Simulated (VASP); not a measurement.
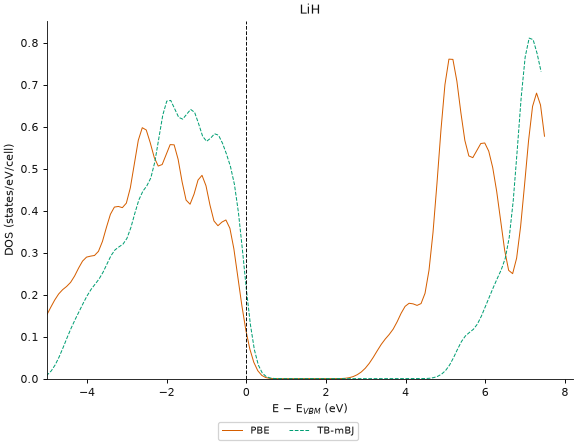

Total densities of states of rocksalt LiH, space group Fm-3m (No. 225), 2 atoms in the primitive cell (cubic a = 3.972 Å), by two methods on the same cell. The DOS curves are built from the levels of the k mesh with Gaussians 0.55 eV wide, which also blur the band edges; ripples of that width can come from the mesh. Each is counted from its own valence-band top.

**How do the methods compare?**

PBE gives a gap of 2.96 eV and TB-mBJ gives a gap of 5.08 eV. No single filled peak stands out in both curves.

Settings. PBE: VASP PAW PBE potentials, release 64 (Li_sv, H), no spin polarisation, no spin-orbit coupling, 12×12×12 k mesh, 520 eV cutoff, Gaussian smearing of 0.03 eV (VASP). TB-mBJ: VASP PAW PBE potentials, release 64 (Li_sv, H), no spin polarisation, no spin-orbit coupling, 12×12×12 k mesh, 520 eV cutoff, Gaussian smearing of 0.03 eV (VASP).

Gaps are the smallest over all k points computed. The cell was derived from a database entry in an earlier step, so it needn't be the measured one. TB-mBJ: the PAW data sets were made with another functional. TB-mBJ: this is a model potential built to give gaps, with no total energy. LDA, GGA and most meta-GGA functionals understate gaps.

Wall times with 2 atoms in the input: PBE band structure, 8.8 s; TB-mBJ band structure, 29 s. They ran on one MPI rank of Intel Xeon Platinum 8488C (Sapphire Rapids). Launch command: `mpirun -np 1 vasp_std > vasp.out`. This isn't a like-for-like benchmark. The hosts were shared with other jobs, which can slow a run.
